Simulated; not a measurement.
System: zincblende BP, space group F-43m, 2 atoms in the primitive cell. The cell is scaled uniformly. Method: r2SCAN, all-electron LAPW, no spin polarisation, no spin-orbit coupling, 10×10×10 k mesh, Fermi-Dirac smearing of 0.05 eV.

At 11.68 Å³/atom the lowest conduction levels at the points plotted lie 1.50 eV (X), 3.60 eV (Γ), 4.10 eV (L) and 1.42 eV (the mesh minimum) above the valence top at Γ.

Question: How does each level move from 10.98 Å³/atom to 12.38 Å³/atom?

Answer: X rises by 0.23 eV, Γ falls by 0.18 eV, L falls by 0.76 eV and the mesh minimum rises by 0.16 eV. Straight lines against ln V have slopes of +1.9 eV at X, −1.5 eV at Γ, −6.3 eV at L and +1.3 eV at the mesh minimum.

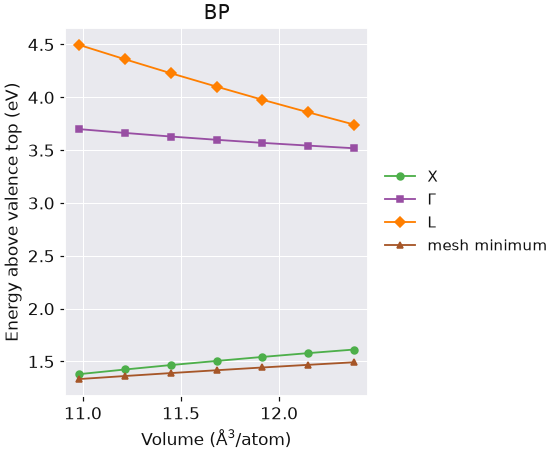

Lowest conduction level at each named k point, counted from the valence-band top at Γ, and the lowest one over the whole k mesh (the mesh minimum, which lies off these points).

| volume | X (eV) | Γ (eV) | L (eV) | mesh minimum (eV) | pressure (GPa) |
| --- | --- | --- | --- | --- | --- |
| 10.98 Å³/atom | 1.38 | 3.70 | 4.50 | 1.33 | 11.5 |
| 11.21 Å³/atom | 1.42 | 3.66 | 4.36 | 1.36 | 7.2 |
| 11.45 Å³/atom | 1.47 | 3.63 | 4.23 | 1.39 | 3.3 |
| 11.68 Å³/atom | 1.50 | 3.60 | 4.10 | 1.42 | −0.2 |
| 11.92 Å³/atom | 1.54 | 3.57 | 3.98 | 1.44 | −3.4 |
| 12.15 Å³/atom | 1.58 | 3.54 | 3.86 | 1.47 | −6.3 |
| 12.38 Å³/atom | 1.61 | 3.52 | 3.74 | 1.49 | −9.0 |

LDA, GGA and most meta-GGA functionals understate gaps.

Wall time of the runs with 2 atoms in the input: r2SCAN single point (6 runs), 4.9 to 5.1 s each on one thread of Intel Xeon Platinum 8488C (Sapphire Rapids); r2SCAN band structure, 16 s on one thread of Arm Neoverse N1. Launch command: `dft run input.yaml --threads 1 --pin off --max-ram 3072MiB --backend cpu --events-out ev --progress --plain --runs-dir out`. This isn't a like-for-like benchmark. The hosts were shared with other jobs. The program was a development build.
